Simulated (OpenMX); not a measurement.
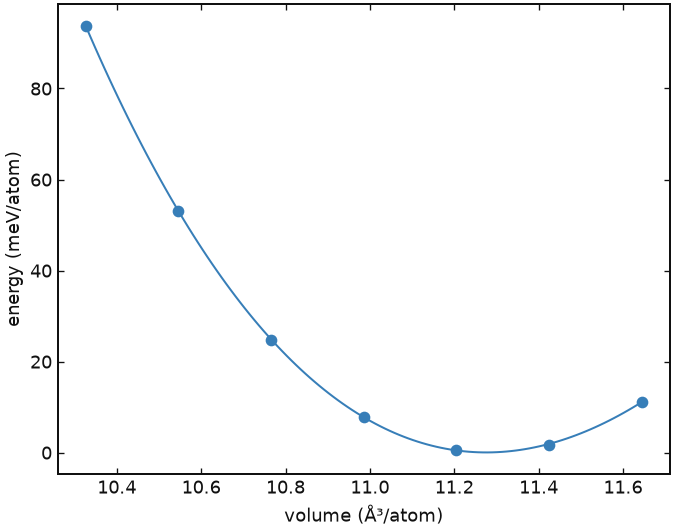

The plot gives the computed energy against volume for TaC, space group Fm-3m (No. 225).

Starting cell:
```xyz
2
Lattice="0.0000 2.2230 2.2230 2.2230 0.0000 2.2230 2.2230 2.2230 0.0000" Properties=species:S:1:pos:R:3 pbc="T T T"
Ta    0.0000    0.0000    0.0000
C     2.2230    2.2230    2.2230
```

How it was computed, with OpenMX 3.8.5: DFT in numerical atomic orbitals with pseudopotentials, no spin polarisation; energies at scaled volumes of the given cell, shape and fractions fixed, counted from the fit's minimum, third-order Birch-Murnaghan fit. Level: PBE.

| setting | value |
| --- | --- |
| k mesh | 11×11×11 |
| occupations | Fermi–Dirac |
| smearing width | 0.05 eV |
| potentials | OpenMX 2013 PBE set |
| program settings | basis quick, basis files Ta Ta7.0-s3p2d2, basis files C C6.0-s2p2, grid cutoff 5442.28 eV, grid points 30-30-30 |

What equilibrium volume and bulk modulus follow from the curve?

Answer. A third-order Birch–Murnaghan fit gives V0 = 11.28 Å³/atom, B0 = 314 GPa and B′ = 5.1.

The computed values:

| volume (Å³/atom) | energy (meV/atom) |
| --- | --- |
| 10.33 | 93.82 |
| 10.55 | 53.08 |
| 10.77 | 24.83 |
| 10.99 | 7.91 |
| 11.21 | 0.48 |
| 11.42 | 1.72 |
| 11.64 | 11.10 |

Cost: 7 of the runs behind this (PBE single point; inputs of 2 atoms) took 1.8 to 2.5 min of wall time each (median 2.1 min), on one thread of AMD EPYC 7R43 (Zen 3). Launch command: `openmx TaC.dat -nt 1 > TaC.std`. The hosts were shared, so the times are rough.
